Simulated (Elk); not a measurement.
Density-of-states calculation of ScAs

System: ScAs (Fm-3m, 2 atoms in the cell).
Method: DFT, PBE, all-electron APW+lo, core hole, Dirac cores, scalar-relativistic bands, no spin polarisation (Elk 11.2.3 (patched build)).

The structure derives from an entry of the Crystallography Open Database. It belongs to a series of runs on one base structure; here: hole of 1 electron in 2p3/2 of atom 2 (As).

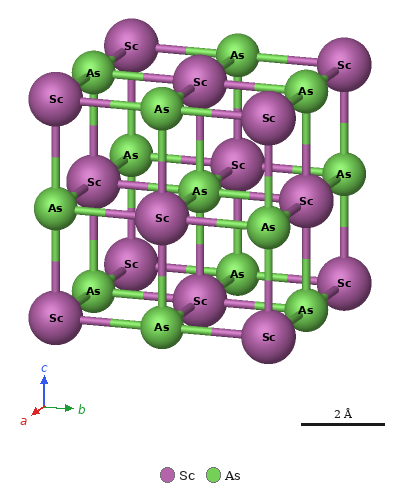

*The structure (ball-and-stick view of the cell 4 times as large as that of the calculation, set on its symmetry axes, seen slightly off an axis). An atom can appear more than once, as a periodic image.*

Near neighbours in the periodic cell (some may lie outside the picture): Sc has 6 As at 2.73 Å; As has 6 Sc at 2.73 Å.

Results in brief

```json
{"quantity": "outcome", "value": "converged"}
{"quantity": "space group (tolerance 0.01 Å)", "value": "Fm-3m (225)"}
{"quantity": "total energy", "value": "−2976.969858 hartree"}
{"quantity": "Fermi energy", "value": "0.303294 hartree"}
{"quantity": "hardware", "value": "1 thread of Intel Xeon @ 2.50GHz (Skylake/Cascade Lake), 32 GiB of memory available, shared host"}
{"quantity": "wall time", "value": "20 s"}
{"quantity": "peak memory", "value": "0.05 GiB"}
```

The input (elk.in)
```
tasks
  0
  10

xctype
  20

rgkmax
  7.0

gmaxvr
  12.0

lmaxapw
  8

lmaxo
  6

lmaxi
  3

nrmtscf
  1.5

nempty
  10

epspot
  1e-06

epsengy
  1e-05

maxscl
  120

lradstp
  4

swidth
  0.003

sppath
  './'

avec
  0.00000000000 5.16273177248 5.16273177248
  5.16273177248 0.00000000000 5.16273177248
  5.16273177248 5.16273177248 0.00000000000

atoms
  2
  'Sc.in'
  1
  0.000000000000 0.000000000000 0.000000000000   0.000 0.000 0.000
  'As_h1.in'
  1
  0.500000000000 0.500000000000 0.500000000000   0.000 0.000 0.000

ngridk
  8 8 8

wplot
  150 100 1
  -0.45 0.75
```

Launched with:
```bash
OMP_NUM_THREADS=1 elk
```

Standard output
```
┌─────────────────────────────────┐
│ Elk code version 11.2.3 started │
└─────────────────────────────────┘

Info(readinput): the functional depends on the density's gradient
 twice the muffin-tin radial points are taken where nrmtscf is not given

┌──────────────────┐
│ Current task : 0 │
└──────────────────┘

┌───────────────────┐
│ Current task : 10 │
└───────────────────┘

Info(writedos):
 Total density of states written to TDOS.OUT

 Partial density of states written to PDOS_Sss_Aaaaa.OUT
 for all species and atoms

 Spin-quantisation axis :    0.000000000       0.000000000       1.000000000

 Eigenvalues of a random matrix symmetrised with the site
 symmetries in the Yₗₘ basis written to ELMIREP.OUT for all
 species and atoms. Degenerate eigenvalues correspond to
 irreducible representations of each site symmetry group

 Interstitial density of states written to IDOS.OUT

 Fermi energy is at zero in plots

 DOS units are states/Hartree/unit cell

┌──────────────────┐
│ Elk code stopped │
└──────────────────┘
```

INFO.OUT (set-up, first and last loops)
```
┌─────────────────────────┐
│ Elk code version 11.2.3 │
└─────────────────────────┘

All units are atomic (Hartree, Bohr, etc.)

┌─────────────────────────────────────────────────┐
│ Ground-state run starting from atomic densities │
└─────────────────────────────────────────────────┘

Lattice vectors :
   0.000000000       5.162731772       5.162731772
   5.162731772       0.000000000       5.162731772
   5.162731772       5.162731772       0.000000000

Reciprocal lattice vectors :
 -0.6085136304      0.6085136304      0.6085136304
  0.6085136304     -0.6085136304      0.6085136304
  0.6085136304      0.6085136304     -0.6085136304

Unit cell volume      :    275.2128336
Brillouin zone volume :   0.9013032213

Muffin-tin inner radius fraction :   0.1000000000E-01

Nuclei treated as point charges

Species : 1 (Sc)
 parameters loaded from : Sc.in
 name : scandium
 nuclear charge    :   -21.00000000
 electronic charge :    21.00000000
 atomic mass :    81949.61073
 muffin-tin radius :    2.450000000
 number of radial points in muffin-tin :    749
 inner part over the whole radius :   0.9186207310E-02
 number on inner part of muffin-tin    :    529
 approximate nuclear radius :   0.6711386133E-04
 number of mesh points to nuclear radius :    256
 atomic positions (lattice), magnetic fields (Cartesian) :
  1 :   0.00000000  0.00000000  0.00000000    0.00000000  0.00000000  0.00000000

Species : 2 (As_h1)
 parameters loaded from : As_h1.in
 name : arsenic
 nuclear charge    :   -33.00000000
 electronic charge :    33.00000000
 atomic mass :    136573.7220
 muffin-tin radius :    2.450000000
 number of radial points in muffin-tin :    749
 inner part over the whole radius :   0.9371906467E-02
 number on inner part of muffin-tin    :    533
 approximate nuclear radius :   0.7712558785E-04
 number of mesh points to nuclear radius :    270
 atomic positions (lattice), magnetic fields (Cartesian) :
  1 :   0.50000000  0.50000000  0.50000000    0.00000000  0.00000000  0.00000000

Total number of atoms per unit cell :    2
Total muffin-tin volume :    123.2017447
 ratio of muffin-tin to unit cell volume :   0.4476598824

Spin treatment :
 spin-unpolarised

Number of Bravais lattice symmetries :   48
Number of crystal symmetries         :   48
Crystal has inversion symmetry
Real symmetric eigensolver will be used

k-point grid :      8     8     8
k-point offset :    0.000000000       0.000000000       0.000000000
k-point set is reduced with full crystal symmetry group
Total number of k-points :       29

Muffin-tin radius times maximum |G+k| :    7.000000000
 using average radius
Maximum |G+k| for APW functions       :    2.857142857
Maximum (1/2)|G+k|²                   :    4.081632653
Maximum |G| for potential and density :    12.00000000
Constant for pseudocharge density :    7
 order of it for each species :   14  14
 order of it for pair densities of each species (exact exchange by exxq0 0: 14) :   10  10
Radial integration step length :    4

G-vector grid sizes :     28    28    28
Number of G-vectors :     7991

Maximum angular momentum used for
 APW functions            :    8
 outer part of muffin-tin :    6
 inner part of muffin-tin :    3

Total nuclear charge    :   -54.00000000
Total core charge       :    27.00000000
Total valence charge    :    27.00000000
Total excess charge     :    0.000000000
Total electronic charge :    54.00000000

Effective Wigner radius, rₛ :    1.067567730

Number of empty states         :     20
Total number of valence states :     34
Total number of core states    :     28

Third-order local-orbitals added for an l without core states : T
Total number of local-orbitals :     38

Exchange-correlation functional :     20     0     0
 Perdew-Burke-Ernzerhof, Phys. Rev. Lett. 77, 3865 (1996)
 gradient requirement :    1
 generalised gradient approximation (GGA)

Smearing type :    3
 Fermi-Dirac
Smearing width :   0.3000000000E-02
Effective electronic temperature (K) :    947.3250744

Mixing type :    3
 Broyden mixing, J. Phys. A: Math. Gen. 17, L317 (1984)

Kohn-Sham potential initialised from atomic data

┌──────────────────────────────┐
│ Self-consistent loop started │
└──────────────────────────────┘

┌─────────────────┐
│ Loop number : 1 │
└─────────────────┘

Energies :
 Fermi                       :     0.19623754196556
 sum of occupied eigenvalues :     -1742.3836734499
 electron kinetic            :      3034.0603586320
 core electron kinetic       :      2770.3779585765
 Coulomb                     :     -5891.1042159251
 Coulomb potential           :     -4614.9501540733
 nuclear-nuclear             :     -412.82450538741
 electron-nuclear            :     -6351.6768456112
 Hartree                     :      873.39713507355
 Madelung                    :     -3583.6291388884
 xc potential                :     -161.49387800853
 exchange                    :     -117.83291133389
 correlation                 :     -2.5145425311669
 electron entropic           :    -0.11036541427311E-02
 total energy                :     -2977.3924148123

Charges :
 core                        :    27.00000000
 valence                     :    27.00000000
 interstitial                :    3.032022580
 muffin-tins (core leakage)
  species : 1 (Sc)
   atom 1                    :    19.14312496     ( -0.7554357548E-06)
  species : 2 (As_h1)
   atom 1                    :    31.82485246     (  0.5212347472E-04)
 total in muffin-tins        :    50.96797742
 total calculated charge     :    54.00011270
 total charge                :    54.00000000
 error                       :   0.1126965067E-03

┌─────────────────┐
│ Loop number : 2 │
└─────────────────┘

Energies :
 Fermi                       :     0.19705079819223
 sum of occupied eigenvalues :     -1742.3342740940
 electron kinetic            :      3033.6110371994
 core electron kinetic       :      2770.1255169531
 Coulomb                     :     -5891.1089070369
 Coulomb potential           :     -4614.9485277524
 nuclear-nuclear             :     -412.82450538741
 electron-nuclear            :     -6351.6879651148
 Hartree                     :      873.40356346527
 Madelung                    :     -3583.6346431607
 xc potential                :     -160.99678354093
 exchange                    :     -117.83377292265
 correlation                 :     -2.5145481254742
 electron entropic           :    -0.11049855943550E-02
 total energy                :     -2977.8472958713

Charges :
 core                        :    27.00000000
 valence                     :    27.00000000
 interstitial                :    3.031391895
 muffin-tins (core leakage)
  species : 1 (Sc)
   atom 1                    :    19.14552484     ( -0.7554372790E-06)
  species : 2 (As_h1)
   atom 1                    :    31.82308327     (  0.5212480485E-04)
 total in muffin-tins        :    50.96860811
 total calculated charge     :    54.00011199
 total charge                :    54.00000000
 error                       :   0.1119861856E-03

RMS change in Kohn-Sham potential (target) :   0.2387573038     (  0.1000000000E-05)
Absolute change in total energy (target)   :   0.4548810590     (  0.1000000000E-04)

[... loops left out ...]

┌──────────────────┐
│ Loop number : 15 │
└──────────────────┘

Energies :
 Fermi                       :     0.30329438640155
 sum of occupied eigenvalues :     -1736.2964093944
 electron kinetic            :      3034.5856234202
 core electron kinetic       :      2770.0821691548
 Coulomb                     :     -5891.1635508544
 Coulomb potential           :     -4614.5183676758
 nuclear-nuclear             :     -412.82450538741
 electron-nuclear            :     -6352.2238951735
 Hartree                     :      873.88484970646
 Madelung                    :     -3583.9043670165
 xc potential                :     -156.36366513877
 exchange                    :     -117.87641359551
 correlation                 :     -2.5143564254412
 electron entropic           :    -0.11610665722002E-02
 total energy                :     -2976.9698585218

Charges :
 core                        :    27.00000000
 valence                     :    27.00000000
 interstitial                :    2.981472879
 muffin-tins (core leakage)
  species : 1 (Sc)
   atom 1                    :    19.25051313     ( -0.7554559467E-06)
  species : 2 (As_h1)
   atom 1                    :    31.76801399     (  0.5175660950E-04)
 total in muffin-tins        :    51.01852712
 total calculated charge     :    54.00002119
 total charge                :    54.00000000
 error                       :   0.2119093967E-04

RMS change in Kohn-Sham potential (target) :   0.2590819648E-07 (  0.1000000000E-05)
Absolute change in total energy (target)   :   0.8419401183E-05 (  0.1000000000E-04)

Convergence targets achieved

┌──────────────────┐
│ Loop number : 16 │
└──────────────────┘

Energies :
 Fermi                       :     0.30329438403303
 sum of occupied eigenvalues :     -1736.2964094248
 electron kinetic            :      3034.5856231674
 core electron kinetic       :      2770.0821690186
 Coulomb                     :     -5891.1635505709
 Coulomb potential           :     -4614.5183673728
 nuclear-nuclear             :     -412.82450538741
 electron-nuclear            :     -6352.2238949256
 Hartree                     :      873.88484974209
 Madelung                    :     -3583.9043668845
 xc potential                :     -156.36366521941
 exchange                    :     -117.87641359877
 correlation                 :     -2.5143564245205
 electron entropic           :    -0.11610666251518E-02
 total energy                :     -2976.9698584934

Charges :
 core                        :    27.00000000
 valence                     :    27.00000000
 interstitial                :    2.981472835
 muffin-tins (core leakage)
  species : 1 (Sc)
   atom 1                    :    19.25051314     ( -0.7554560391E-06)
  species : 2 (As_h1)
   atom 1                    :    31.76801402     (  0.5175660924E-04)
 total in muffin-tins        :    51.01852717
 total calculated charge     :    54.00002119
 total charge                :    54.00000000
 error                       :   0.2119064769E-04

┌──────────────────────────────┐
│ Self-consistent loop stopped │
└──────────────────────────────┘

Wrote STATE.OUT
```

File EVALCORE.OUT
```
Species :    1 (Sc), atom :    1
 n =  1, l =  0, k =  1 :   -161.1061704
 n =  2, l =  0, k =  1 :   -16.95890024
 n =  2, l =  1, k =  1 :   -13.90991835
 n =  2, l =  1, k =  2 :   -13.73931903

Species :    2 (As_h1), atom :    1
 n =  1, l =  0, k =  1 :   -433.9432531
 n =  2, l =  0, k =  1 :   -56.27138922
 n =  2, l =  1, k =  1 :   -50.77137958
 n =  2, l =  1, k =  2 :   -49.38905012
 n =  3, l =  0, k =  1 :   -7.111070118
 n =  3, l =  1, k =  1 :   -5.167739054
 n =  3, l =  1, k =  2 :   -4.969939652
```

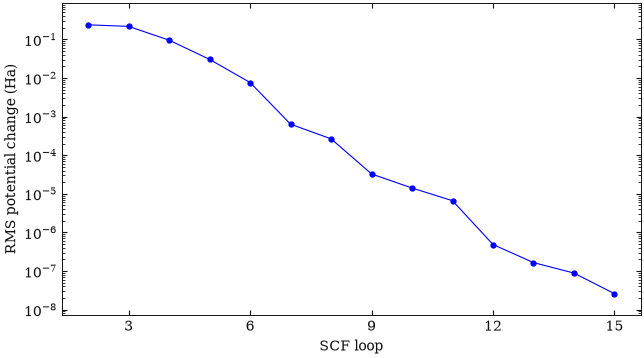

*Convergence of the self-consistent field: RMS potential change against the SCF loop.*

The residual falls at every step.

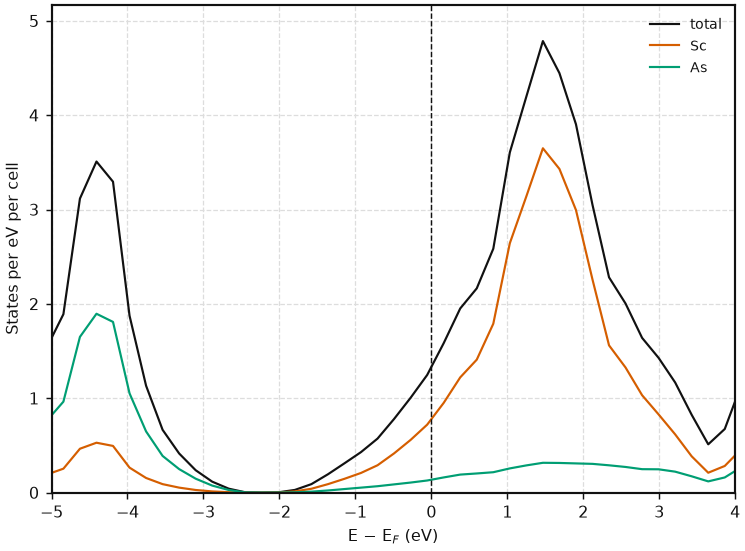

*Density of states (resolved by atom and angular momentum inside the muffin-tin spheres), with energies from the Fermi level.*
